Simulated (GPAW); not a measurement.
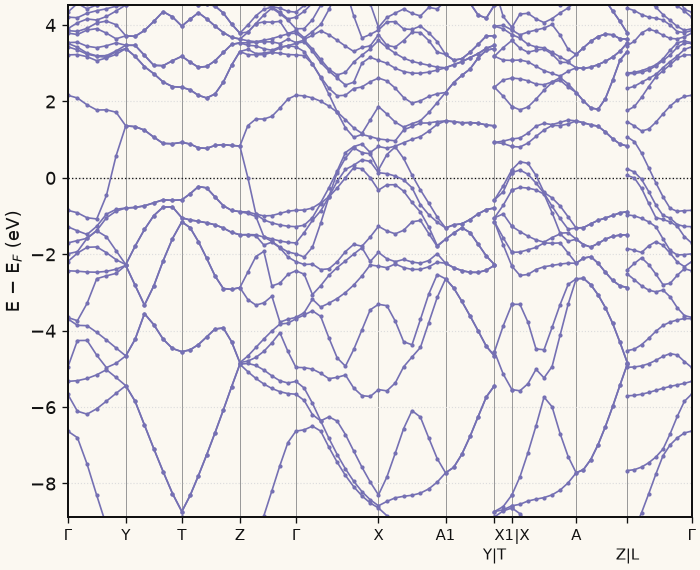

Band structure. Energies are counted from the Fermi level.

The material is TiSi₂, space group Fddd (No. 70), 6 atoms in the primitive cell; a = 5.93 Å, b = 4.89 Å, c = 4.76 Å, α = 75.79°, β = 53.07°, γ = 51.14°.

GPAW 26.7.0; PBE, GPAW PAW data sets (gpaw-data 1.2.1), no spin polarisation, no spin-orbit coupling, 5×5×5 k mesh, 600 eV cutoff, Fermi-Dirac smearing of 0.05 eV.

**Does this material conduct, going by its bands?**

A metal: 4 bands cross the Fermi level along this path.

**On which lines of the path do bands cross the Fermi level?**

Bands cross the Fermi level on Γ–Y, Z–Γ, Γ–X, X–A1, T–X1, X–A and L–Γ, and not on Y–T, T–Z, A1–Y and A–Z.

**Which levels at Γ lie nearest to the Fermi level?**

At Γ the nearest levels lie 0.85 eV below and 2.16 eV above the Fermi level.

The k mesh is thin for a metal, so its Fermi level is uncertain. The cell is a database's computed one. Bands are joined in order of energy, so crossings between the computed points show as kinks or gaps. In reduced coordinates of the cell that was run, Y is (0.5, 0, 0.5), T is (1, 0.5, 0.5), Z is (0.5, 0.5, 0), X is (0, 0.413, 0.413), A1 is (0.5, 0.244, 0.744), X1 is (1, 0.587, 0.587), A is (0.5, 0.756, 0.256) and L is (0.5, 0.5, 0.5).

The PBE band structure behind this (6 atoms in its input) needed 6 min of wall time on one thread of Arm Neoverse V1. The host was shared with other jobs.
